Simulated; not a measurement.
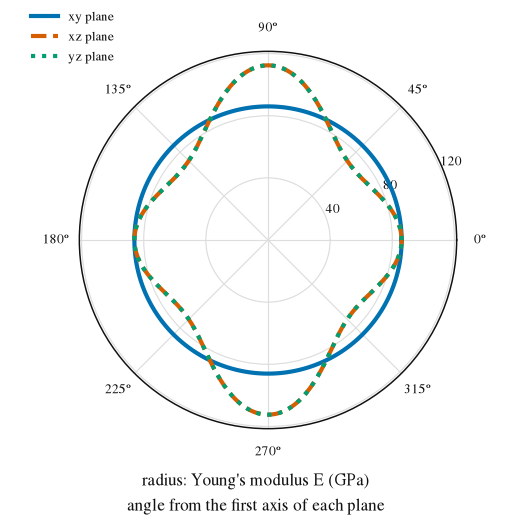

Plotted: Young's modulus as a function of direction in the xy, xz and yz planes for InP, space group P6_3mc (No. 186).

Starting cell:
```xyz
4
Lattice="4.1681 0.0000 0.0000 -2.0841 3.6097 0.0000 0.0000 0.0000 6.8400" Properties=species:S:1:pos:R:3 pbc="T T T"
In    0.0000    2.4065    0.0013
In    2.0841    1.2032    3.4213
P     0.0000    2.4065    2.5637
P     2.0841    1.2032    5.9837
```

Computed with an electronic-structure code: plane-wave DFT, no spin polarisation; elastic constants in Voigt order on the axes of the given cell. Level: PBE.

```
         setting                                 value
          k mesh                                 5×5×3
     occupations                                 fixed
      potentials                            built-in PAW
     wave cutoff                                420 eV
  density cutoff                               1680 eV
program settings  xc grid level 2, xc grid task forces
```

Question: Between which limits does E lie over all directions?

Answer: Over all directions E runs from 71 to 112 GPa, a ratio of 1.57.

Question: What is E along the Cartesian axes and along their diagonal?

Answer: E is 86 GPa along x, 86 GPa along y and 112 GPa along z, and 72 GPa along the body diagonal x + y + z.

The PBE elastic-constant run behind this (4 atoms in its input) took 1.8 min of wall time on 2 threads of AMD EPYC (Zen 3), with a peak memory of 0.39 GiB. The command was `dft run input.yaml --threads 2 --pin off --max-ram 5632MiB --backend cpu --events-out ev --progress --plain --runs-dir out`. The host was shared with other jobs. The program was a development build.
